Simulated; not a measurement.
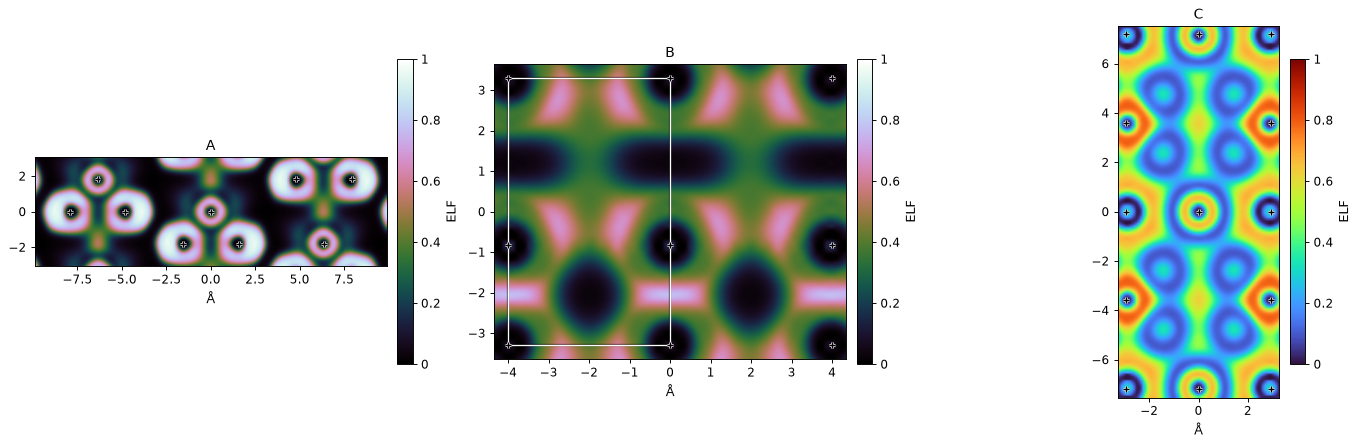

The ELF of 3 systems, each on a plane through atoms (crosses mark nuclei in the plane).

Computed with DFT PBEsol, scalar-relativistic, plane waves, PAW.

System 1: Ti$_{3}$AlC (interface cell), the (010) plane of the calculation cell. Computed without spin polarisation.

```xyz
30
Lattice="5.8560 0.0000 0.0000 -2.9280 5.0715 0.0000 0.0000 0.0000 14.3785" Properties=species:S:1:pos:R:3 pbc="T T T"
Ti    4.3907    2.5349    0.0000
Ti    1.4659    4.2273    2.4027
Ti    1.4621    0.8441    4.7866
Ti    2.9280    0.0016    0.0000
Ti    0.0000    1.6883    2.4027
Ti    2.9280    3.3832    4.7866
Ti    1.4654    2.5349    0.0000
Ti    4.3939    0.8441    4.7866
Ti   -1.4659    4.2273    2.4027
Al    0.0000    0.0000    0.0000
Al    2.9280    1.6905    2.3756
Al    0.0000    3.3810    4.8136
C     0.0000    3.3810    1.2387
C     0.0000    0.0000    3.5946
C     2.9280    1.6905    5.9506
Ti   -1.4627    2.5365    7.1893
Ti    1.4659    4.2273   11.9759
Ti    1.4621    0.8441    9.5919
Ti    0.0000    1.6883   11.9759
Ti    2.9280    3.3832    9.5919
Ti    4.3939    0.8441    9.5919
Ti   -1.4659    4.2273   11.9759
Al    2.9280    1.6905   12.0029
Al    0.0000    3.3810    9.5649
C     0.0000    3.3810   13.1398
C     0.0000    0.0000   10.7839
C     2.9280    1.6905    8.4280
Ti    0.0000    5.0699    7.1893
Ti    1.4626    2.5365    7.1893
Al    0.0000    0.0000    7.1893
```

System 2: Ge, the (100) plane of the conventional cell. Space group P6₃/mmc; a structure from a database of computed crystals, not necessarily the ambient phase.

```
Ge
1.0
     3.99864    0.00000    0.00000
    -1.99932    3.46292    0.00000
     0.00000    0.00000    6.59206
Ge
4
Direct
  0.66667 0.33333 0.06278
  0.33333 0.66667 0.56278
  0.66667 0.33333 0.43722
  0.33333 0.66667 0.93722
```

System 3: WS$_{2}$, the (110) plane of the conventional cell. Space group R3m.

```
W S
1.0
     3.14761    0.00000    0.00000
    -1.57380    2.72591    0.00000
     0.00000    0.00000   19.11139
W S
3 6
Direct
  0.66667 0.33333 0.33266
  0.33333 0.66667 0.66600
  0.00000 0.00000 0.99933
  0.66667 0.33333 0.08130
  0.33333 0.66667 0.41463
  0.00000 0.00000 0.74796
  0.33333 0.66667 0.25068
  0.00000 0.00000 0.58401
  0.66667 0.33333 0.91734
```

**Match each panel to its system.**

Panel A is system 3, WS$_{2}$: the plane holds W and S. W–S (2.40 Å): the ELF peaks at about 0.85 in the valence shell of S, 0.8 Å from its nucleus, and is about 0.50 at the midpoint. Panel B is system 2, Ge: the plane holds Ge. Ge–Ge (2.47 Å): the ELF peaks at about 0.75 between the atoms. Panel C is system 1, Ti$_{3}$AlC: the plane holds Ti, Al and C. Ti–Al (2.93 Å): the ELF is about 0.40 at the midpoint.

Wall-clock times, where recorded: PBEsol cell relaxation (4 atoms), 24 s on 2 threads of Intel Xeon Platinum 8259CL (Skylake/Cascade Lake); PBEsol single point (30 atoms), 36 s on 4 threads of Intel Xeon 6975P-C (Granite Rapids). Launch command of the longer: `dft run input.yaml --threads 4 --pin off --max-ram 11264MiB --backend cpu --events-out ev --progress --plain --runs-dir out`. This isn't a like-for-like benchmark. The hosts were shared with other jobs. The program was a development build.
